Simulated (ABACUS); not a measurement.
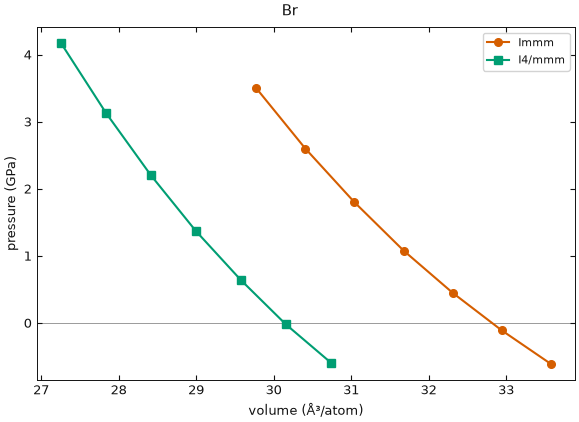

Plotted: pressure against volume, with one curve for each structure, for Br.

Method: DFT in plane waves or numerical atomic orbitals with pseudopotentials, no spin polarisation; energies at scaled volumes of the given cell, shape and fractions fixed, counted from the fit's minimum, third-order Birch-Murnaghan fit (ABACUS 3.10.1). Level: PBE.

k mesh 13×13×13; occupations Fermi–Dirac; smearing width 0.05 eV; potentials PseudoDojo NC SR 0.4.1 PBE standard; wave cutoff 639.5 eV; density cutoff 2558 eV.

**Order the curves by fitted equilibrium volume, smallest first.**

I4/mmm 30.144, Immm 32.817 Å³/atom.

**Order the curves by fitted bulk modulus, smallest first.**

Immm 28.2, I4/mmm 32.0 GPa.

**For Immm: read off the course of the pressure.**

It falls from 3.50 GPa at volume 29.78 Å³/atom to −0.61 GPa at 33.58 Å³/atom, and changes sign near 32.82 Å³/atom.

**For I4/mmm: what does the pressure do across the range?**

It falls from 4.17 GPa at volume 27.26 Å³/atom to −0.59 GPa at 30.74 Å³/atom, and changes sign near 30.14 Å³/atom.

Note: the atomic fractions, and in a volume scan the shape, are frozen while scaling, which makes layered, chain and framework solids too stiff.

Timing: 16 timed runs behind this (PBE equation of state) took 8.2 to 79 s of wall time each (median 9.9 s), on 4 MPI ranks of AMD EPYC 9R45 (Zen 5) or Intel Xeon Platinum 8559C (Emerald Rapids). Launch command: `OMP_NUM_THREADS=1 mpirun -np 4 abacus > log`. The hosts were shared, so the times are rough.
